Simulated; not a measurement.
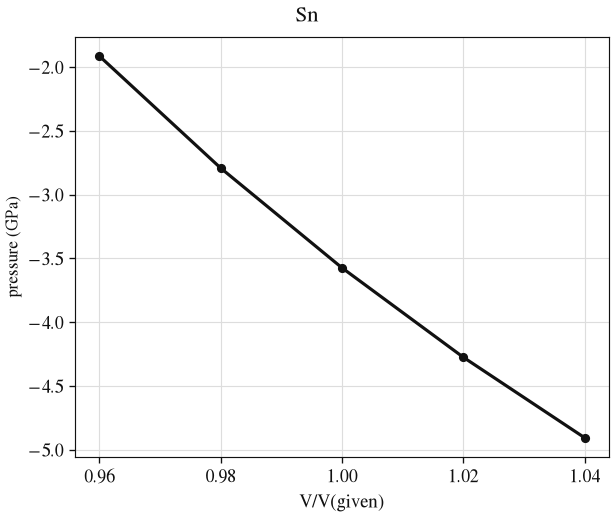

The plot gives the computed pressure against V/V(given) for Sn, space group Immm (No. 71).

Structure:
```xyz
1
Lattice="-1.7265 1.7755 2.3383 1.7265 -1.7755 2.3383 1.7265 1.7755 -2.3383" Properties=species:S:1:pos:R:3 pbc="T T T"
Sn    0.0000    0.0000    0.0000
```

Calculation: periodic Kohn-Sham DFT of a crystal at fixed atoms, scaled to the stated factor times the given cell; pressure positive in compression. Level: PBEsol.

| setting | value |
| --- | --- |
| method | frozen-core PAW |
| relativity | scalar |
| k mesh | 16×16×16 |
| occupations | Fermi–Dirac |
| smearing width | 0.03 eV |
| wave cutoff | 420 eV |
| PAW set | soft_2 |

V(given) is 28.67 Å³/atom.

From this curve and the settings, what does the calculation give for the largest field gradient Vzz at the same points?

The largest field gradient Vzz goes from 1.291 1e21 V/m² at V/V(given) 0.96 to 1.278 1e21 V/m² at 1.04, not monotonically, with a low of 1.251 1e21 V/m² at 1.00.

```tsv
V/V(given)	largest field gradient Vzz (1e21 V/m²)
0.96	1.291
0.98	1.266
1.00	1.251
1.02	1.258
1.04	1.278
```

Note: PAW files made with PBE; field gradient without spin-orbit coupling on heavy atoms; no gap: field gradients move with the k mesh; the volumes run don't bracket the minimum of the energy, so any equilibrium value is extrapolated; the atomic fractions, and in a volume scan the shape, are frozen while scaling, which makes layered, chain and framework solids too stiff.

Run times: 5 timed runs behind this took 11 to 19 s of wall time each (median 12 s), on one thread (processor not recorded). The program was a development build.
